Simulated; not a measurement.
Run report: SnS₂, single-point calculation

SnS₂ (P3m1, 3 atoms in the cell), set up with DFT, PBE, dispersion d3bj, plane waves, PAW (unnamed code).

The structure derives from an entry of the Crystallography Open Database.

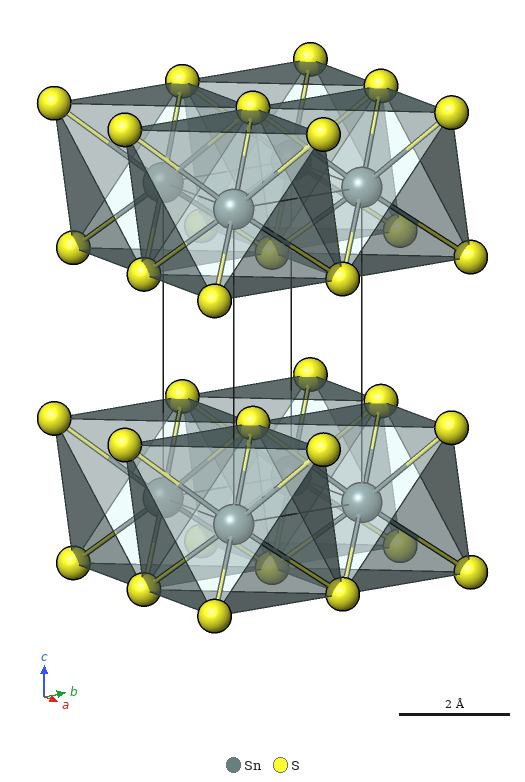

**Figure 1.** The input geometry (polyhedral view of the cell of the calculation, seen slightly off an axis; polyhedra are completed across the faces of the cell).

Input file
```yaml
crystal:
  lattice:
    - [3.6697414776, 0.0, 0.0]
    - [-1.8348707388, 3.1780893449, 0.0]
    - [0.0, 0.0, 5.7999210185]
  atoms:
    - { symbol: Sn, position: [0.0, 0.0, 0.0] }
    - { symbol: S, position: [0.6666666667, 0.3333333333, 0.2699423311] }
    - { symbol: S, position: [0.3333333333, 0.6666666667, 0.7602304935] }
kpoints:
  mp_grid: { grid: [12, 12, 6] }
hamiltonian:
  xc: pbe
  dispersion: d3bj
  pseudopotentials: { kind: paw, source: jth }
scf:
  occupations: { method: gaussian, width: 0.05 }
  algorithm: density_mixing
output:
  forces: true
  eigenvalues: true
  stress: true
```

Command:
```bash
dft run input.yaml --threads 1 --pin off --max-ram 2560MiB --backend cpu --events-out ev --progress --plain --runs-dir out
```

The program's output
```
Warning: [file] the checks of this Sn dataset prove no rule for summing its radial tables, as where they were carried onto another mesh than they were made on, and Gregory's rule is taken, under which a leading mesh point left out moves its sums only by what lay on the interval it spanned. That does not make them correct, and they differ from Quantum ESPRESSO's on this file; a re-export a fraction of a mesh step off can move them. hamiltonian.pseudopotentials.radial_quadrature: simpson_from_first_knot sums it by `pw.x`'s rule; on a PAW file no value gives `pw.x`'s numbers. What more to know: hamiltonian.pseudopotentials.radial_quadrature, in the input reference
Warning: [file] the checks of this S dataset prove no rule for summing its radial tables, as where they were carried onto another mesh than they were made on, and Gregory's rule is taken, under which a leading mesh point left out moves its sums only by what lay on the interval it spanned. That does not make them correct, and they differ from Quantum ESPRESSO's on this file; a re-export a fraction of a mesh step off can move them. hamiltonian.pseudopotentials.radial_quadrature: simpson_from_first_knot sums it by `pw.x`'s rule; on a PAW file no value gives `pw.x`'s numbers. What more to know: hamiltonian.pseudopotentials.radial_quadrature, in the input reference
Engine: dft, x86_64-unknown-linux-gnu
Pseudopotentials: kind: paw
Pseudopotential: Sn, paw, valence charge 14, recommended cutoff 6600 eV (normal), Sn.paw
Pseudopotential: S, paw, valence charge 6, recommended cutoff 780 eV (normal), S.paw
Functional definition: PBE
  parameter kappa = 0.804
  parameter beta = 0.06672455060314922
  exchange = pbe_x(kappa = kappa, mu = beta*pi^2/3)
  correlation = pbe_c(beta = beta)
name one with --spill-dir DIR, on a local disk that has 2.09 GiB free on top of a fifth of its size, which is kept free (a 1 TiB disk: 206.89 GiB free)
with nothing else changed it takes a maximum of at least 3.36 GiB, with nothing to spare, and 3.69 GiB leaves up to a tenth: --max-ram 3.69GiB where that set the maximum, else more of the term that did, and with no share typed, where 3.69 GiB is over 0.88 of the host's memory or its container's limit, a share of 0.88 or more that holds the maximum too (--max-ram-frac F), where one does; The budget is ten elevenths of this run's memory maximum, which was set by `override`, `--max-ram`. Only more of that lifts it, as far as the next of its terms, where there is one: `probe`, the memory found free on the host or within its container's limit (plus what this process already holds); `hard-limit-fraction`, `--max-ram-frac`'s share of the host's memory or its container's limit, at most the whole. Or run on fewer --threads (every phase holds memory for each worker), or reduce the deck (k-points, bands, cutoff, basis.xc_grid; a resume cannot: its deck is fixed); --dry-run prints the memory plan (there is none under scf.eigensolver.kind: dense, nor of a phonons: deck that is refused for the q-mesh of its integrals; under relax.cell it leaves out what runs after the relaxation; the manual's page Python interface lists what else it leaves out, under The engine at run.memory_plan())
```

Outcome

- outcome: refused by the program
- space group (tolerance 0.01 Å): P3m1 (156)
- hardware: 1 thread of Intel Xeon @ 2.50GHz (Skylake/Cascade Lake), 32 GiB of memory available, shared host

Diagnosis

Settings chosen away from the usual ones: scf.algorithm set to density_mixing; hamiltonian.pseudopotentials set to {"kind": "paw", "source": "jth"}; basis.ecutwfc removed. The program refused the input: “memory limit exceeded: the `cold-start seed` phase needs 3.35 GiB against the run's memory maximum of 2.50 GiB; largest carriers: wavefunctions 2.09 GiB, plane-wave basis 0.52 GiB, ion tables 0.37 GiB, unmodelled-tail allowance 0.28 GiB, fft grid 0.04 GiB …”

Cost: the unnamed-code run behind this (3 atoms in its input) lasted 24 s of wall time on one thread of Intel Xeon Platinum 8259CL (Skylake/Cascade Lake). The machine was shared, and the unnamed code was a development build.
